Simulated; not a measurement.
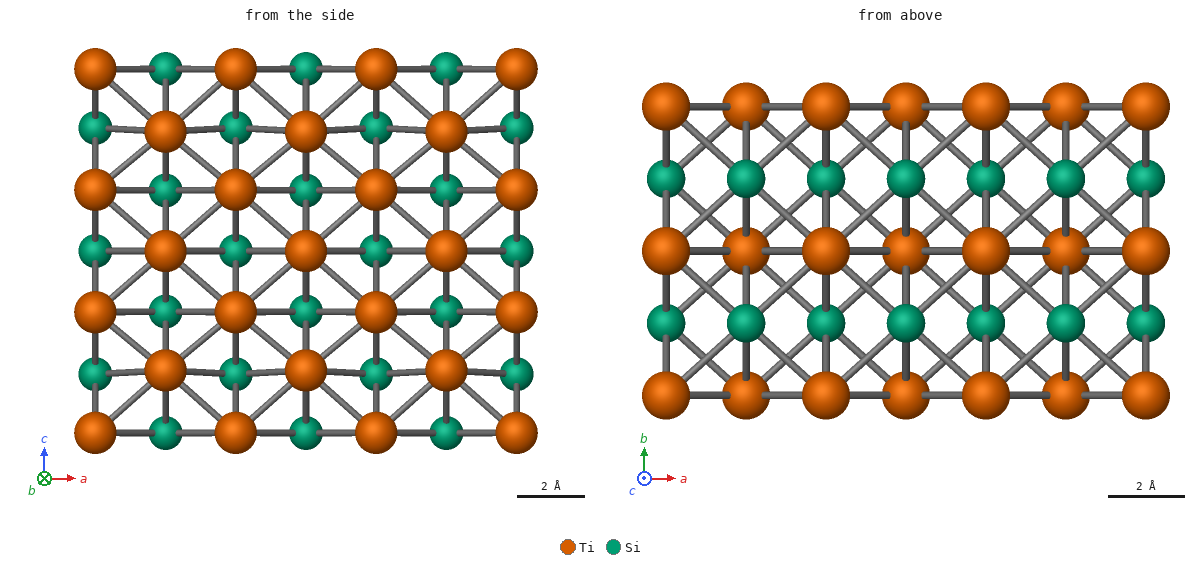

A ball-and-stick picture of a periodic slab, seen from the side and from above. The surface normal points up in side views; the vacuum is left out. 3×1 cells are drawn in the plane, with atoms at the edges repeated.

The cell holds 14 Ti, 14 Si. The slab was cut from bulk TiSi (Cmmm).

**Are the two faces alike, and what ends them?**

The top face ends in Si and Ti, the bottom face in Si and Ti. The two faces are alike.

**How far apart are the outermost atoms along the normal?**

About 11 Å from the lowest to the highest atom.

**What is the stacking of atomic planes, top to bottom?**

Seven planes: TiSi / TiSi / TiSi / TiSi / TiSi / TiSi / TiSi.

**Which lattice plane is parallel to the surface?**

(1 0 0).

Computational set-up: unnamed code, DFT PBE, scalar-relativistic, plane waves, PAW, 420 eV cutoff, the zone sampled with 8×5×1 points, Gaussian smearing of 0.1 eV, no spin polarisation.

**Work functions?**

3.86 eV on both faces.

Starting structure: a structure based on an entry of the Crystallography Open Database, from which, or from its relaxed cell, a slab was cut. The atoms were relaxed in a fixed cell with DFT PBE, scalar-relativistic, plane waves, PAW.

Time and hardware: the PBE relaxation behind this (28 atoms in its input) took 6.1 min of wall time on 4 threads of Arm Neoverse V2, with a peak memory of 3 GiB. Launch command: `dft run input.yaml --threads 4 --pin off --max-ram 10240MiB --backend cpu --events-out ev --progress --plain --runs-dir out`. The host was shared with other jobs. The program was a development build.
